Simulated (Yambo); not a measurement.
System: zincblende AlAs, space group F-43m, 2 atoms in the primitive cell; cubic a = 5.661 Å. Starting point: PBEsol, PseudoDojo 0.4.1 SR PBEsol standard, no spin polarisation, no spin-orbit coupling, 6×6×6 k mesh, 1143 eV cutoff, fixed occupations (Yambo 5.3.0). Many-body step: G0W0 with frequency dependence of W plasmon pole, bands in the response 159, bands in the self-energy 159, cutoff of the response matrix 6 Ry and cutoff of exchange and Vxc 84 Ry.

In PBEsol the smallest gap over these k points is 1.33 eV, with direct gaps of 1.95 eV at Γ and 3.51 eV at X.

What does G0W0 give?

Answer. Over the k points that were corrected, the smallest gap goes from 1.33 eV in PBEsol (Γ to X) to 2.40 eV in G0W0 (Γ to X), a change of +1.07 eV (+81 %). Counted from the valence top, the lowest empty level moves by +1.09 eV at Γ and +1.07 eV at X: a spread of 0.02 eV on a mean of 1.08 eV, so one scissor shift describes this level well. Only one empty level a point was corrected, so a higher one could drop under them. The quasiparticle weight (renormalisation factor) lies between 0.77 and 0.80 for the top filled and first empty levels.

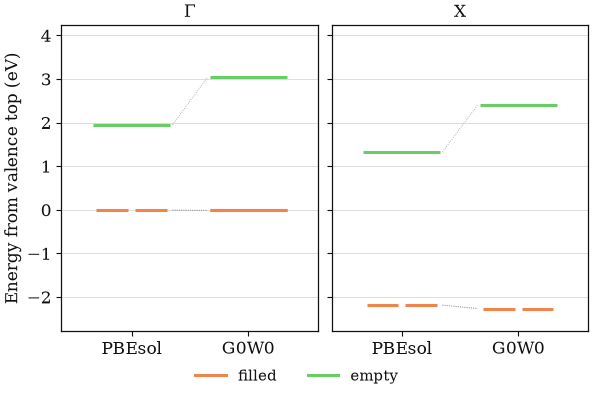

Levels at Γ and X in PBEsol and in G0W0, each set counted from its own valence top. Only the states that were corrected are drawn, so degenerate partners can be missing.

```csv
k point,PBEsol direct gap (eV),G0W0 direct gap (eV)
Γ,1.95,3.04
X,3.51,4.66
```

The potentials hold a filled d shell without the s and p states of that shell, which can shift GW gaps by tenths of an eV, either way. Spin-orbit coupling is left out, which matters for As. The k mesh is thin for GW. Bands, cutoffs and mesh are finite, so these values aren't at the basis limit.

Timing: the Yambo run behind this (2 atoms in its input) took 17 min on one thread of Arm Neoverse V2. The host was shared, so the time is rough. The ground-state run before it isn't counted.
